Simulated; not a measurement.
# K3YV2O8: what the fields show

```yaml
crystal:
  lattice:
    - [5.49798, 0.00000, 0.00000]
    - [-2.74899, 4.76139, 0.00000]
    - [0.00000, 0.00000, 7.01140]
  atoms:
    - { symbol: Y, position: [0.00000, 0.00000, 0.50000] }
    - { symbol: V, position: [0.66667, 0.33333, 0.80070] }
    - { symbol: V, position: [0.33333, 0.66667, 0.19930] }
    - { symbol: O, position: [0.66667, 0.33333, 0.03454] }
    - { symbol: O, position: [0.33333, 0.66667, 0.96546] }
    - { symbol: O, position: [0.33931, 0.16965, 0.70163] }
    - { symbol: O, position: [0.83035, 0.16965, 0.70163] }
    - { symbol: O, position: [0.83035, 0.66069, 0.70163] }
    - { symbol: O, position: [0.16965, 0.33931, 0.29837] }
    - { symbol: O, position: [0.16965, 0.83035, 0.29837] }
    - { symbol: O, position: [0.66069, 0.83035, 0.29837] }
    - { symbol: K, position: [0.66667, 0.33333, 0.36505] }
    - { symbol: K, position: [0.33333, 0.66667, 0.63495] }
    - { symbol: K, position: [0.00000, 0.00000, 0.00000] }
```

Space group P-3m1; computed pressure about 20 GPa in this cell; computed without spin polarisation.

Method: DFT, PAW plane waves, PBE.

In a PAW calculation such maps are meaningful between the atoms, not at the nuclei.

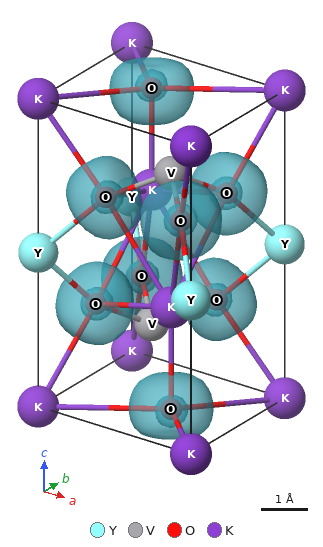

Figure 1. Isosurface of the ELF at 0.7 (cyan), seen slightly off an axis. Core shells and regions of very low density are left out. Sticks mark near contacts.

Identify the bonds, lone pairs and shells in this picture.

The surface consists of eight regions wrapped around O (the valence shell of each), counted in one cell of 14 atoms. Any copies at cell faces, edges or corners count once.


V–O (1.64 Å): the ELF peaks at about 0.75 in the valence shell of O, 0.5 Å from its nucleus, and is about 0.35 at the midpoint. Y–O (2.15 Å): the ELF peaks at about 0.85 in the valence shell of O, 0.6 Å from its nucleus, and drops to about 0.15 between the two atoms: an ionic contact with no shared pair.

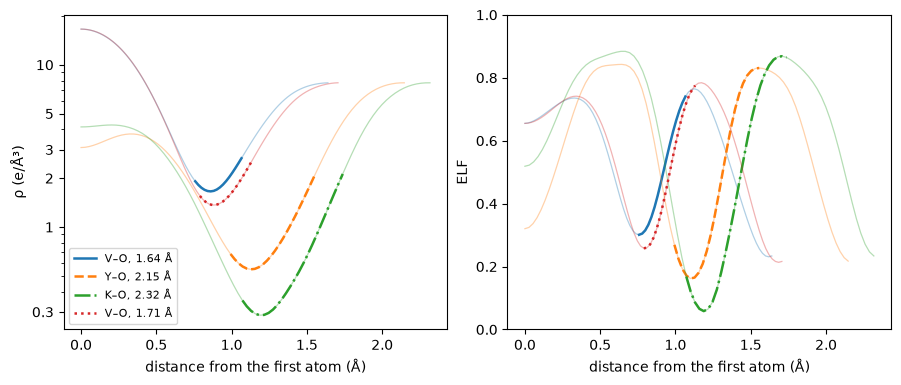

Figure 2. Valence electron density and ELF along straight lines between neighbouring atoms. Thin, pale parts lie inside the atomic spheres.

What can be read from the curves?

V–O (1.64 Å): ρ is about 1.7 e/Å³ halfway; the ELF peaks at about 0.75 in the valence shell of O, 0.5 Å from its nucleus, and is about 0.35 at the midpoint.
Y–O (2.15 Å): ρ is about 0.57 e/Å³ halfway; the ELF peaks at about 0.85 in the valence shell of O, 0.6 Å from its nucleus, and drops to about 0.15 between the two atoms: an ionic contact with no shared pair.
K–O (2.32 Å): ρ at the midpoint is about 0.29 e/Å³; the ELF peaks at about 0.85 in the valence shell of O, 0.6 Å from its nucleus, and drops to about 0.05 between the two atoms: a closed-shell, largely ionic contact.
V–O (1.71 Å): ρ at the midpoint is about 1.4 e/Å³; the ELF peaks at about 0.80 in the valence shell of O, 0.5 Å from its nucleus, and is about 0.30 at the midpoint: no localised pair shows between them.

Does the calculation give a band gap?

It is gapped, with a Kohn–Sham gap of 3.5 eV at the computed k-points, an upper bound to the gap of this method.

The run behind this (14 atoms in its input) took 2.1 min on 2 threads of Arm Neoverse V1. Launch command: `dft run input.yaml --threads 2 --pin off --max-ram 3584MiB --backend cpu --events-out ev --progress --plain --runs-dir out`. The host was shared, and the program was a development build.
